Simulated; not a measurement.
Given this structure:

```cif
data_structure
_symmetry_space_group_name_H-M 'P 1'
_symmetry_Int_Tables_number 1
_cell_length_a 6.1019
_cell_length_b 6.1032
_cell_length_c 6.1032
_cell_angle_alpha 90.000
_cell_angle_beta 90.000
_cell_angle_gamma 90.000
_cell_volume 227.29
loop_
_atom_site_label
_atom_site_type_symbol
_atom_site_fract_x
_atom_site_fract_y
_atom_site_fract_z
_atom_site_occupancy
Al1 Al 0.00000 0.75000 0.75000 1
Al2 Al 0.00000 0.25000 0.25000 1
In1 In 0.50000 0.75000 0.25000 1
In2 In 0.50000 0.25000 0.75000 1
Sb1 Sb 0.23135 0.00000 0.00000 1
As1 As 0.23135 0.50000 0.50000 1
As2 As 0.76865 0.50000 0.00000 1
Sb2 Sb 0.76865 0.00000 0.50000 1
```

Give a crystallographic description of this input.

The formula is AlInSbAs. The symmetry is that of P222_1 (No. 17), on a primitive orthorhombic lattice. Atoms per cell: 8 (2 Al, 2 In, 2 Sb, 2 As). Al sits among two Sb and two As in a tetrahedral arrangement (2.58 Å to Sb, 2.58 Å to As). Each In atom has two Sb and two As in a tetrahedral arrangement (2.71 Å to Sb, 2.71 Å to As) around it. Sb bonds to two Al and two In in a tetrahedral arrangement (2.58 Å to Al, 2.71 Å to In). Each As atom has two Al and two In in a tetrahedral arrangement (2.58 Å to Al, 2.71 Å to In) around it. The bonds build a three-dimensional framework.

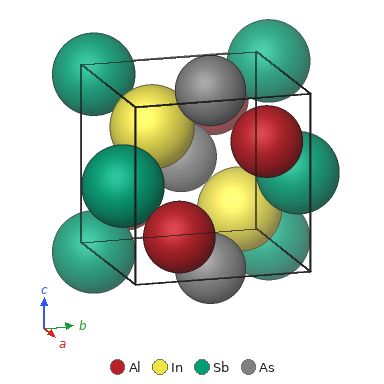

Crystal structure, space-filling style, seen slightly off an axis. Lines trace the edges of the conventional unit cell. Colours: aluminium red, indium yellow, antimony teal, arsenic grey.

It derives from a structure listed in the Materials Project, with elements exchanged, so it need not be a known form of the compound. Earlier steps of the study, as a rule a relaxation of our own, may have changed the cell and positions, so they can lie some per cent off the listed ones. It was set up as input for a calculation with the program.

Cost: the PBEsol cell relaxation behind this (8 atoms in its input) was stopped at its time limit after 17 min of wall time on one thread of AMD EPYC (Zen 3), with a peak memory of 0.88 GiB. Command: `dft run input.yaml --threads 1 --pin off --max-ram 2560MiB --backend cpu --events-out ev --progress --plain --runs-dir out`. The host was shared, so the time is rough. The program was a development build.
